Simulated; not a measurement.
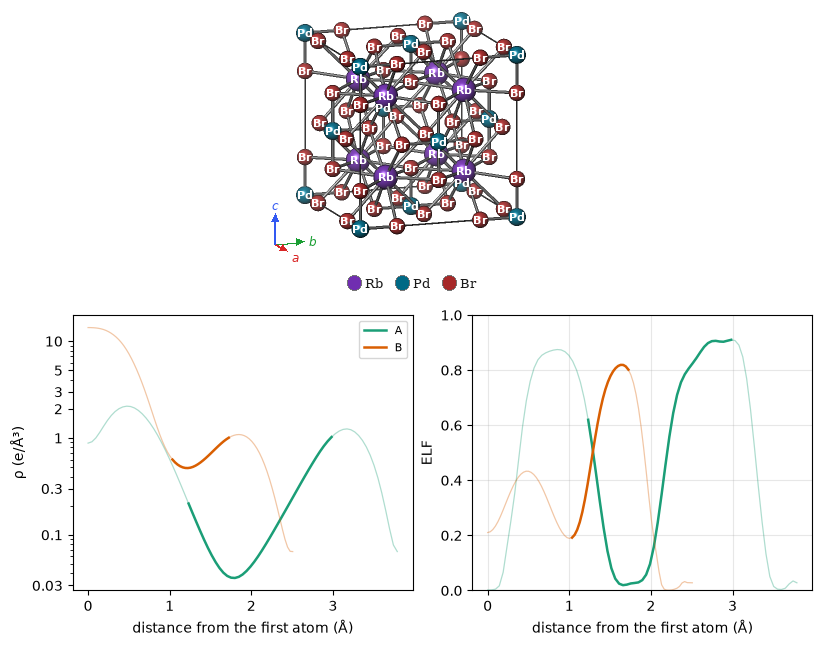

*Rb$_{2}$PdBr$_{6}$. Valence pseudo-density and electron localisation function along straight lines between neighbouring atoms. Thin, pale parts lie inside the atomic spheres. The structure is drawn too.*

Space group Fm-3m; started from the database_225 prototype, which need not be the ambient phase.

Method: DFT PBE, scalar-relativistic, plane waves, PAW.

Core electrons are frozen (PAW), and the valence fields are smoothed inside the atomic spheres.

```
CELL_PARAMETERS angstrom
10.70533 0.00000 0.00000
0.00000 10.70533 0.00000
0.00000 0.00000 10.70533
ATOMIC_POSITIONS crystal
Rb 0.25000 0.25000 0.25000
Rb 0.75000 0.75000 0.25000
Rb 0.75000 0.25000 0.75000
Rb 0.25000 0.75000 0.75000
Rb 0.75000 0.25000 0.25000
Rb 0.25000 0.75000 0.25000
Rb 0.25000 0.25000 0.75000
Rb 0.75000 0.75000 0.75000
Pd 0.00000 0.00000 0.00000
Pd 0.50000 0.50000 0.00000
Pd 0.50000 0.00000 0.50000
Pd 0.00000 0.50000 0.50000
Br 0.23421 0.00000 0.00000
Br 0.73421 0.50000 0.00000
Br 0.73421 0.00000 0.50000
Br 0.23421 0.50000 0.50000
Br 0.00000 0.23421 0.00000
Br 0.50000 0.73421 0.00000
Br 0.50000 0.23421 0.50000
Br 0.00000 0.73421 0.50000
Br 0.76579 0.00000 0.00000
Br 0.26579 0.50000 0.00000
Br 0.26579 0.00000 0.50000
Br 0.76579 0.50000 0.50000
Br 0.50000 0.26579 0.00000
Br 0.00000 0.76579 0.00000
Br 0.00000 0.26579 0.50000
Br 0.50000 0.76579 0.50000
Br 0.00000 0.00000 0.23421
Br 0.50000 0.50000 0.23421
Br 0.50000 0.00000 0.73421
Br 0.00000 0.50000 0.73421
Br 0.50000 0.00000 0.26579
Br 0.00000 0.50000 0.26579
Br 0.00000 0.00000 0.76579
Br 0.50000 0.50000 0.76579
```

### Which curve belongs to which contact (Pd–Br and Rb–Br)? The first atom named is at distance zero.

Curve A: Rb–Br (3.79 Å): ρ at the midpoint is about 0.04 e/Å³; the ELF is about 0.05 at the midpoint; a largely ionic contact. Curve B: Pd–Br (2.51 Å): ρ at the midpoint is about 0.49 e/Å³; the ELF is about 0.45 at the midpoint.

Time and hardware: the PBE cell relaxation behind this (9 atoms in its input) took 33 s of wall time on one thread of Arm Neoverse V2, with a peak memory of 0.61 GiB. Launch command: `dft run input.yaml --threads 1 --pin off --max-ram 2560MiB --backend cpu --events-out ev --progress --plain --runs-dir out`. The host was shared, and the program was a development build.
